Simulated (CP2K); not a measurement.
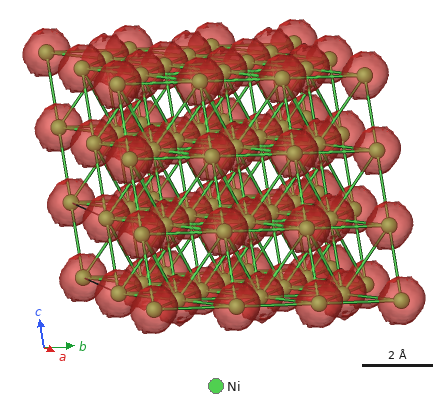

The picture shows: Ni. Isosurfaces of the spin density (up minus down) at +0.1 (red) and −0.1 e/Å³ (blue), seen slightly off an axis. Sticks mark near contacts.

Space group P-1; a structure from a database of computed crystals, not necessarily the ambient phase; changed on purpose from its base cell (cell strained at random at fixed volume); spin-polarised.

These are results of Kohn-Sham DFT of a periodic cell, PBEsol, GTH-PBE with UZH-TZVP basis (short-range sets on d metals) (CP2K 2026.2), not measurements.

The density is the valence pseudo-density of a pseudopotential calculation; it isn't the true density close to the nuclei.

```cif
data_structure
_symmetry_space_group_name_H-M 'P 1'
_symmetry_Int_Tables_number 1
_cell_length_a 4.2026
_cell_length_b 2.4636
_cell_length_c 2.4930
_cell_angle_alpha 89.640
_cell_angle_beta 125.607
_cell_angle_gamma 90.035
_cell_volume 20.98
loop_
_atom_site_label
_atom_site_type_symbol
_atom_site_fract_x
_atom_site_fract_y
_atom_site_fract_z
_atom_site_occupancy
Ni1 Ni 0.00000 0.00000 0.00000 1
Ni2 Ni 0.50000 0.50000 0.00000 1
```

Q: Describe the spin distribution.

A: The largest spin moments sit on Ni: +0.6 μB (×2) in one cell of 2 atoms: parallel main moments, as the calculation's own cell holds one site of this kind. The cell of the calculation (1 atoms) carries 0.6 μB of net spin moment. Only one sign reaches the isovalue.

Run time: the PBEsol single point behind this took 7 min (wall time) on one thread of Arm Neoverse V1. The command was `OMP_NUM_THREADS=1 cp2k.psmp -i ni_scf.inp -o ni_scf.out`. The host was shared with other jobs, which can slow a run.
